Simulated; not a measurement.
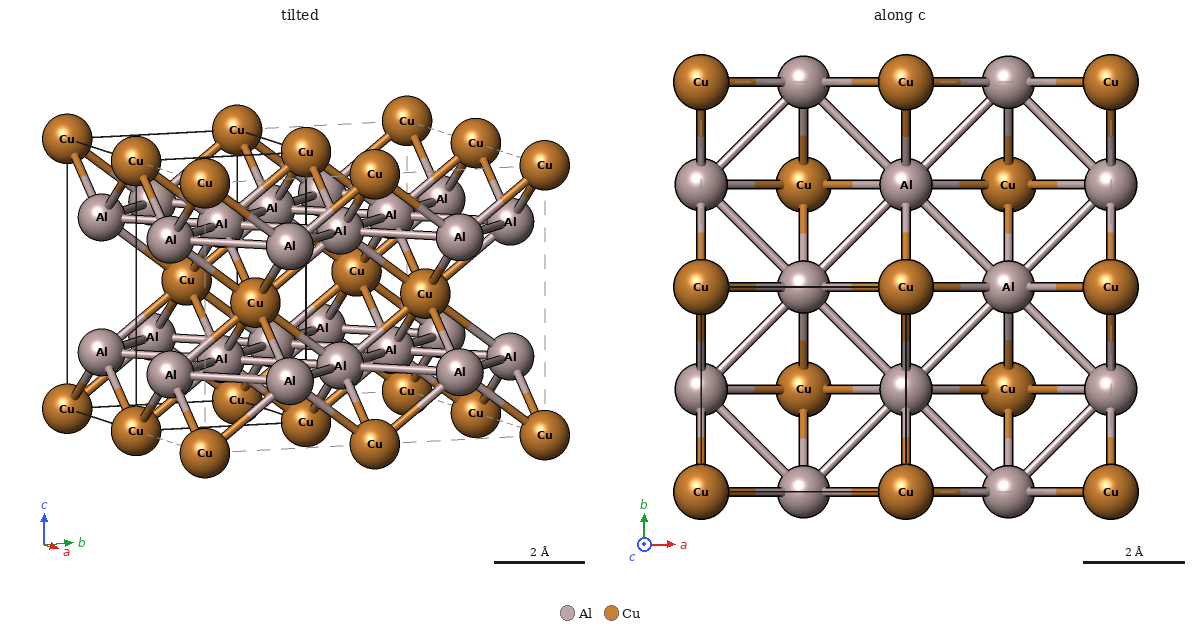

An orthographic ball-and-stick view of the structure, slightly off an axis and along the c axis. Solid lines give the conventional unit cell, repeated here 2×2×1 times.

Al2Cu, space group I4/mmm (No. 139), a = 4.09 Å, b = 4.09 Å, c = 6.07 Å, α = 90.00°, β = 90.00°, γ = 90.00°.

Calculation details: DFT PBE, scalar-relativistic, plane waves, PAW; wavefunction cutoff 420 eV, k-points about 0.14 Å⁻¹ apart, Gaussian smearing of 0.15 eV, no spin polarisation.

Metal or not?

Answer. No gap: in this calculation bands cross the Fermi level.

What is the computed pressure?

Answer. The computed pressure is -4.1 GPa (stretched: it would shrink). The stress isn't hydrostatic: its largest component is 6.5 GPa in size.

Starting structure: a structure listed in the Materials Project. The cell was then strained or its atoms displaced on purpose. It was run through an electronic-structure code as a DFT input.

At this level of theory the cell isn't at rest (stretched, at -4 GPa), so its distances can differ from those at equilibrium, the more so the softer the solid.

Timing: the PBE single point behind this (3 atoms in its input) took 14 s of wall time on one thread of Intel Xeon Platinum 8259CL (Skylake/Cascade Lake), with a peak memory of 0.58 GiB. The host was shared, so the time is rough. The program was a development build.
